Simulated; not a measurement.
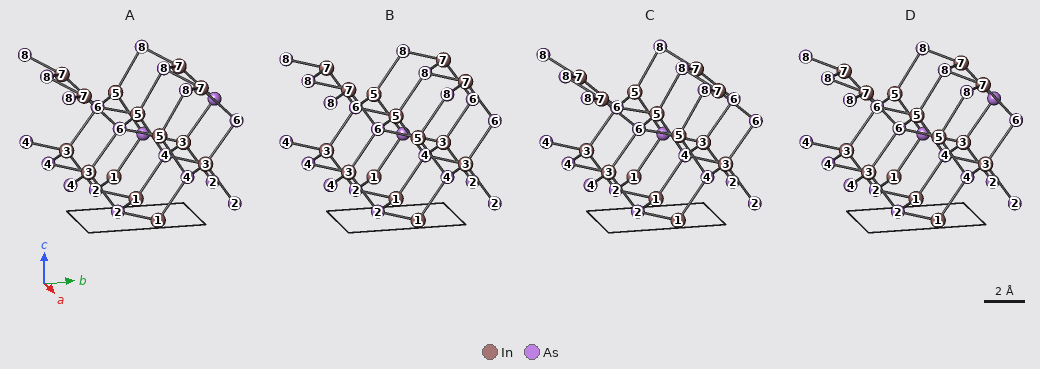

4 geometries from one constrained relaxation of a slab of composition InAs (cut from the F-43m phase), in shuffled order. Style: ball-and-stick. Shown: the cell of the calculation, outlined in the plane, without the vacuum, slightly off an axis.

Case: clean slab, lower half held. The slab is the (1 1 0) face of InAs. 4 atoms are held fixed.

All numbers below come from an electronic-structure code, DFT PBEsol, scalar-relativistic, plane waves, PAW. Set-up: plane-wave cutoff 420 eV; k-point mesh 7 × 5 × 1; occupations gaussian; smearing width 0.1 eV; no spin polarisation; dipole correction; atoms relaxed in a fixed cell; force threshold 0.03 eV/Å; at most 70 steps.

Question: Order the frames from highest to lowest energy.

Answer: B, D, A, C. They are steps 0, 1, 2, 4, at +0.517 eV per cell of the calculation, +0.190 eV per cell of the calculation, +36.4 meV per cell of the calculation relative to the last. Over 4 geometry steps the energy falls by 0.517 eV per cell of the calculation. Largest force component left free by the constraints: 0.99 eV/Å at the start, 0.017 eV/Å at the end. The atom that moves furthest is In7 (0.59 Å at 40° to the normal (−c side)). Largest moves by element: In 0.59 Å, As 0.29 Å. The cell stays as it was. Some distances before and after: As4–In5 2.636 → 2.711 Å, As6–In7 2.636 → 2.593 Å, In7–As8 2.636 → 2.609 Å, In3–As6 2.636 → 2.663 Å. Among the angles between lasting bonds that change: In5–As8–In7 109.5° → 91.0°, In3–As6–In7 109.5° → 94.9°, As6–In7–As8 109.5° → 123.4°.

Time and hardware: a run of the PBEsol relaxation behind this (8 atoms in its input) took 26 s (wall time) on 4 threads of AMD EPYC 9R45 (Zen 5), with a peak memory of 1.5 GiB. Command: `dft run input.yaml --threads 4 --pin off --max-ram 10240MiB --backend cpu --events-out ev --progress --plain --runs-dir out`. The host was shared with other jobs. The program was a development build.
